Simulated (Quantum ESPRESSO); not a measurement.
**Electronic-structure run of ScF₃ (part 2 of 2)**

Continued. System: ScF₃ (Pm-3m, 4 atoms in the cell). Method: Kohn-Sham DFT of a periodic cell, PBE, PseudoDojo 0.4.1 SR PBE standard, no spin polarisation (Quantum ESPRESSO 7.5); cutoff 1142.88 eV, 7×7×7 k-mesh, fermi-dirac of 0.05 eV. The structure derives from an entry of the Crystallography Open Database.

Geometry of the input (Å; fractional positions):
```
4.0125  0.0000  0.0000
0.0000  4.0125  0.0000
0.0000  0.0000  4.0125
Sc 0.0000  0.0000  0.0000
F  0.0000  0.0000  0.5000
F  0.0000  0.5000  0.0000
F  0.5000  0.0000  0.0000
```

## The program's output, continued
```
     iteration # 11     ecut=    84.00 Ry     beta= 0.50
     Davidson diagonalization with overlap
     ethr =  1.78E-11,  avg # of iterations =  2.0

     End of self-consistent calculation

          k = 0.0000 0.0000 0.0000 (  5695 PWs)   bands (ev):

   -46.1397 -24.8090 -24.8090 -24.8090 -20.1999 -19.9404 -19.9404  -1.9409
    -1.9409  -1.9409  -0.7915  -0.7915  -0.7915  -0.7574  -0.7574  -0.7574
     6.1471   6.1471   6.1471   7.7274   7.7885   7.7885  16.0516  16.0516

          k = 0.0000 0.0000 0.1429 (  5638 PWs)   bands (ev):

   -46.1388 -24.8977 -24.8082 -24.8082 -20.1536 -19.9395 -19.8182  -2.1494
    -1.9178  -1.9178  -0.9673  -0.8764  -0.8764  -0.8141  -0.7670  -0.7670
     6.1543   6.3112   6.3112   7.7936   7.9471   8.1928  14.7597  16.2503

          k = 0.0000 0.0000 0.2857 (  5658 PWs)   bands (ev):

   -46.1369 -25.0808 -24.8065 -24.8065 -20.1190 -19.9373 -19.4840  -2.7112
    -1.8494  -1.8494  -1.2653  -1.0983  -1.0983  -0.8644  -0.7648  -0.7648
     6.1704   6.6778   6.6778   7.8048   8.4710   9.1024  13.1490  16.7453

          k = 0.0000 0.0000 0.4286 (  5678 PWs)   bands (ev):

   -46.1353 -25.2145 -24.8050 -24.8050 -20.1083 -19.9356 -19.2050  -3.1964
    -1.7571  -1.7571  -1.4133  -1.3067  -1.3067  -0.9042  -0.7619  -0.7619
     6.1834   6.9718   6.9718   7.8135   8.9791  10.0105  11.8284  17.2107

          k = 0.0000 0.1429 0.1429 (  5673 PWs)   bands (ev):

   -46.1380 -24.8979 -24.8959 -24.8074 -20.0969 -19.8567 -19.7882  -2.1523
    -2.1156  -1.8953  -1.1922  -0.9157  -0.9006  -0.8831  -0.8360  -0.7254
     6.3112   6.3248   6.4630   7.9353   8.3037   8.3191  14.7659  15.1286

          k = 0.0000 0.1429 0.2857 (  5665 PWs)   bands (ev):

   -46.1360 -25.0799 -24.8950 -24.8057 -20.0613 -19.8274 -19.4823  -2.7049
    -2.0902  -1.8285  -1.5520  -1.0982  -1.0783  -0.8907  -0.8549  -0.6909
     6.3334   6.6845   6.8089   8.0171   8.7497   9.2267  13.3056  15.4346

          k = 0.0000 0.1429 0.4286 (  5666 PWs)   bands (ev):

   -46.1344 -25.2135 -24.8935 -24.8042 -20.0517 -19.8240 -19.2041  -3.1937
    -2.0264  -1.7847  -1.7375  -1.3030  -1.1815  -0.8858  -0.8530  -0.6949
     6.3461   6.9782   7.0910   8.0412   9.2140  10.1643  11.9777  16.0374

          k = 0.0000 0.2857 0.2857 (  5674 PWs)   bands (ev):

   -46.1340 -25.0790 -25.0765 -24.8039 -20.0315 -19.5129 -19.4562  -2.7024
    -2.6716  -1.9584  -1.7656  -1.1293  -1.0739  -1.0452  -1.0329  -0.5011
     6.6883   6.7097   7.1148   8.2406   9.4654   9.7076  13.5772  14.0138

          k = 0.0000 0.2857 0.4286 (  5648 PWs)   bands (ev):

   -46.1324 -25.2112 -25.0761 -24.8024 -20.0241 -19.4835 -19.2020  -3.1880
    -2.6661  -2.1936  -1.6771  -1.2951  -1.1493  -1.0652  -1.0497  -0.4122
     6.7109   6.9928   7.3694   8.3284   9.8767  10.6415  12.4078  14.4324

          k = 0.0000 0.4286 0.4286 (  5660 PWs)   bands (ev):

   -46.1308 -25.2096 -25.2092 -24.8010 -20.0172 -19.2047 -19.1968  -3.2083
    -3.1559  -2.4247  -1.5841  -1.2989  -1.2620  -1.1384  -1.1352  -0.2628
     7.0024   7.0067   7.6017   8.4492  10.4129  11.4382  12.8591  13.1401

          k = 0.1429 0.1429 0.1429 (  5659 PWs)   bands (ev):

   -46.1371 -24.8980 -24.8951 -24.8951 -19.9980 -19.7873 -19.7873  -2.1545
    -2.1013  -2.1013  -1.2189  -1.1638  -1.1638  -0.7833  -0.7833  -0.6885
     6.4537   6.4777   6.4777   8.3239   8.3239   8.5293  14.9446  14.9446

          k = 0.1429 0.1429 0.2857 (  5659 PWs)   bands (ev):

   -46.1351 -25.0789 -24.8951 -24.8932 -19.9360 -19.7852 -19.4807  -2.6987
    -2.0950  -2.0579  -1.5976  -1.4492  -1.1744  -0.8159  -0.7605  -0.6423
     6.4843   6.8073   6.8238   8.3339   8.9089   9.3584  13.4592  15.4446

          k = 0.1429 0.1429 0.4286 (  5653 PWs)   bands (ev):

   -46.1335 -25.2125 -24.8936 -24.8917 -19.9242 -19.7835 -19.2032  -3.1911
    -2.0335  -1.9950  -1.8402  -1.6606  -1.1683  -0.8607  -0.7529  -0.6349
     6.4971   7.0890   7.1056   8.3410   9.3674  10.3132  12.1277  16.0841

          k = 0.1429 0.2857 0.2857 (  5675 PWs)   bands (ev):

   -46.1331 -25.0781 -25.0755 -24.8922 -19.8668 -19.5096 -19.4553  -2.6958
    -2.6664  -2.0402  -1.9487  -1.5187  -1.4853  -0.7485  -0.7477  -0.4943
     6.8167   6.8420   7.1217   8.6518   9.4699   9.8814  13.7672  14.0551

          k = 0.1429 0.2857 0.4286 (  5672 PWs)   bands (ev):

   -46.1315 -25.2102 -25.0751 -24.8907 -19.8581 -19.4816 -19.2011  -3.1854
    -2.6607  -2.1878  -1.9772  -1.7212  -1.4947  -0.7649  -0.7357  -0.4082
     6.8412   7.1112   7.3762   8.7318   9.9046  10.7738  12.5598  14.4645

          k = 0.1429 0.4286 0.4286 (  5678 PWs)   bands (ev):

   -46.1300 -25.2087 -25.2082 -24.8892 -19.8503 -19.2038 -19.1959  -3.2051
    -3.1542  -2.4154  -1.9223  -1.7238  -1.7031  -0.7497  -0.7494  -0.2618
     7.1206   7.1256   7.6088   8.8706  10.4154  11.5101  13.0544  13.2043

          k = 0.2857 0.2857 0.2857 (  5683 PWs)   bands (ev):

   -46.1311 -25.0773 -25.0735 -25.0735 -19.5552 -19.4532 -19.4532  -2.6905
    -2.6519  -2.6519  -1.9936  -1.8870  -1.8870  -0.5563  -0.5563  -0.4495
     7.1077   7.1486   7.1486   9.4790   9.4790  10.4006  14.0876  14.3285

          k = 0.2857 0.2857 0.4286 (  5683 PWs)   bands (ev):

   -46.1296 -25.2080 -25.0743 -25.0718 -19.5204 -19.4516 -19.1990  -3.1798
    -2.6573  -2.6345  -2.2058  -2.1068  -1.9081  -0.5220  -0.4711  -0.3748
     7.1461   7.3767   7.4044   9.4852  10.0432  11.1555  12.9854  14.3039

          k = 0.2857 0.4286 0.4286 (  5692 PWs)   bands (ev):

   -46.1280 -25.2065 -25.2060 -25.0714 -19.4849 -19.2017 -19.1939  -3.1985
    -3.1502  -2.6289  -2.3945  -2.1414  -2.1355  -0.4270  -0.4218  -0.2593
     7.3993   7.4053   7.6256   9.7568  10.4207  11.6546  13.4496  13.6393

          k = 0.4286 0.4286 0.4286 (  5685 PWs)   bands (ev):

   -46.1264 -25.2049 -25.2042 -25.2042 -19.2055 -19.1923 -19.1923  -3.2145
    -3.1466  -3.1466  -2.3876  -2.3681  -2.3681  -0.2667  -0.2667  -0.2498
     7.6332   7.6424   7.6424  10.4246  10.4246  11.7416  13.9554  14.6129

     the Fermi energy is     1.6231 ev

!    total energy              =    -245.37746817 Ry
     estimated scf accuracy    <          9.8E-11 Ry
     smearing contrib. (-TS)   =       0.00000000 Ry
     internal energy E=F+TS    =    -245.37746817 Ry

     The total energy is F=E-TS. E is the sum of the following terms:
     one-electron contribution =    -159.43949959 Ry
     hartree contribution      =      92.33284886 Ry
     xc contribution           =     -49.55514513 Ry
     ewald contribution        =    -128.71567230 Ry

     convergence has been achieved in  11 iterations

     Forces acting on atoms (cartesian axes, Ry/au):

     atom    1 type  1   force =     0.00000000    0.00000000    0.00000000
     atom    2 type  2   force =     0.00000000    0.00000000    0.00000000
     atom    3 type  2   force =     0.00000000    0.00000000    0.00000000
     atom    4 type  2   force =     0.00000000    0.00000000    0.00000000

     Total force =     0.000000     Total SCF correction =     0.000000

     Computing stress (Cartesian axis) and pressure

          total   stress  (Ry/bohr**3)                   (kbar)     P=       33.90
   0.00023045   0.00000000   0.00000000           33.90        0.00        0.00
   0.00000000   0.00023045   0.00000000            0.00       33.90        0.00
   0.00000000   0.00000000   0.00023045            0.00        0.00       33.90

=------------------------------------------------------------------------------=
   JOB DONE.
=------------------------------------------------------------------------------=
```

## File pp_density.out
```
This program is part of the open-source Quantum ESPRESSO suite
     for quantum simulation of materials; please cite
         "P. Giannozzi et al., J. Phys.:Condens. Matter 21 395502 (2009);
         "P. Giannozzi et al., J. Phys.:Condens. Matter 29 465901 (2017);
         "P. Giannozzi et al., J. Chem. Phys. 152 154105 (2020);
          URL
     in publications or presentations arising from this work. More details at

     ./tmp/pwscf.save/

     IMPORTANT: XC functional enforced from input :
     Exchange-correlation= PBE
                           (   1   4   3   4   0   0   0)
     Any further DFT definition will be discarded
     Please, verify this is what you really want

     G-vector sticks info
     --------------------
     sticks:   dense  smooth     PW     G-vecs:    dense   smooth      PW
     Sum        1541    1541    437                45385    45385    6931

     Using Slab Decomposition

     Calling punch_plot, plot_num =   0
     Writing data to file  density.dat
     Reading data from file  density.dat

     Writing data to be plotted to file density.cube
     Plot Type: 3D                     Output format: Gaussian cube

=------------------------------------------------------------------------------=
   JOB DONE.
=------------------------------------------------------------------------------=
```

## File pp_potential.out
```
This program is part of the open-source Quantum ESPRESSO suite
     for quantum simulation of materials; please cite
         "P. Giannozzi et al., J. Phys.:Condens. Matter 21 395502 (2009);
         "P. Giannozzi et al., J. Phys.:Condens. Matter 29 465901 (2017);
         "P. Giannozzi et al., J. Chem. Phys. 152 154105 (2020);
          URL
     in publications or presentations arising from this work. More details at

     ./tmp/pwscf.save/

     IMPORTANT: XC functional enforced from input :
     Exchange-correlation= PBE
                           (   1   4   3   4   0   0   0)
     Any further DFT definition will be discarded
     Please, verify this is what you really want

     G-vector sticks info
     --------------------
     sticks:   dense  smooth     PW     G-vecs:    dense   smooth      PW
     Sum        1541    1541    437                45385    45385    6931

     Using Slab Decomposition

     Calling punch_plot, plot_num =  11
     Writing data to file  potential.dat
     Reading data from file  potential.dat

     Writing data to be plotted to file potential.cube
     Plot Type: 3D                     Output format: Gaussian cube

=------------------------------------------------------------------------------=
   JOB DONE.
=------------------------------------------------------------------------------=
```

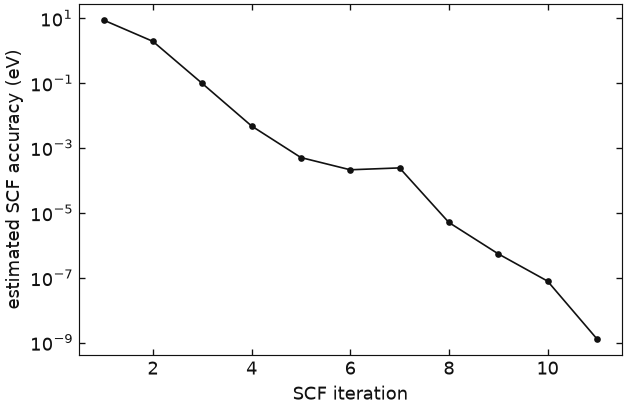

*Convergence of the self-consistent field: estimated SCF accuracy against the iteration.*

The field takes 11 iterations in all.

## Key numbers

```json
{"quantity": "outcome", "value": "converged"}
{"quantity": "space group (tolerance 0.01 Å)", "value": "Pm-3m (221)"}
{"quantity": "electrons treated", "value": "32"}
{"quantity": "free energy", "value": "−3338.5305 eV"}
{"quantity": "Fermi energy", "value": "1.623 eV"}
{"quantity": "gap on the k-point mesh", "value": "6.40 eV"}
{"quantity": "gap on the band path", "value": "6.37 eV"}
{"quantity": "pressure", "value": "3.39 GPa"}
{"quantity": "largest force (length of the vector)", "value": "under 0.001 eV/Å"}
{"quantity": "wall time", "value": "91 s"}
{"quantity": "peak memory", "value": "0.18 GiB"}
```

Hardware: one thread of Intel Xeon at 2.7 GHz. The host was shared with other jobs.
